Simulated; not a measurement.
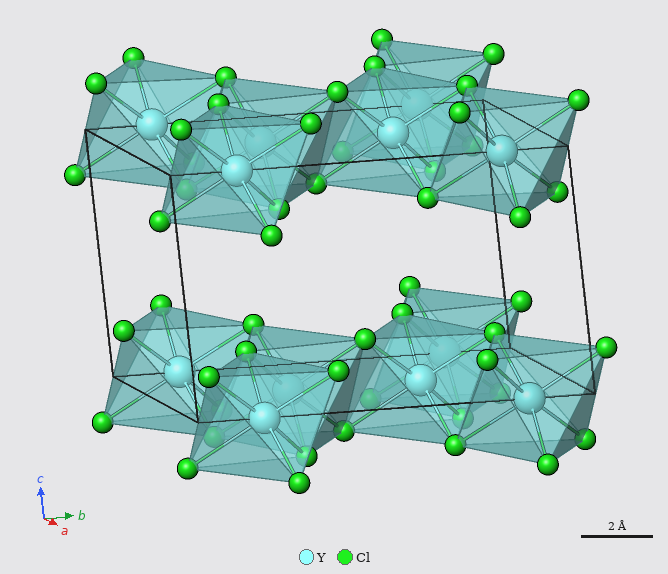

A polyhedral picture of a crystal structure, seen slightly off an axis. The parallelepiped is the conventional unit cell. Some neighbours outside the box are added.

Cell dimensions are a = 6.99 Å, b = 12.09 Å, c = 7.14 Å, α = 90.00°, β = 108.60°, γ = 90.00°.

Bond cut-offs: Cl–Y up to 3.35 Å (cut-off distances).

The composition is YCl3.

> To which lattice type does it belong?

Base-centred monoclinic.

> Which of the 230 space groups is it?

C2/m (No. 12), with Y on 4g, Cl on 8j and Cl on 4i.

> What are the neighbours of Cl?

Each Cl has two Y in a bent arrangement at about 2.7 Å.

> What lies around Y?

Six Cl in a distorted octahedral arrangement at about 2.7 Å.

> What kind of network do the bonds form?

The contacts within bonding distance build YCl3 layers parallel to (001).

> What are the polyhedra, and do they share corners, edges or faces?

The polyhedra are YCl6 octahedra; they share edges.

It goes back to a structure listed in the Materials Project. A relaxation with DFT PBE, scalar-relativistic, plane waves, PAW gave the geometry drawn.

Cost: the PBE cell relaxation behind this (8 atoms in its input) took 5.4 s (wall time) on 8 threads of Arm Neoverse V1, with a peak memory of 0.99 GiB. Command: `dft run input.yaml --threads 8 --pin off --max-ram 14336MiB --backend cpu --events-out ev --progress --plain --runs-dir out`. The host was shared, so the time is rough. The program was a development build.
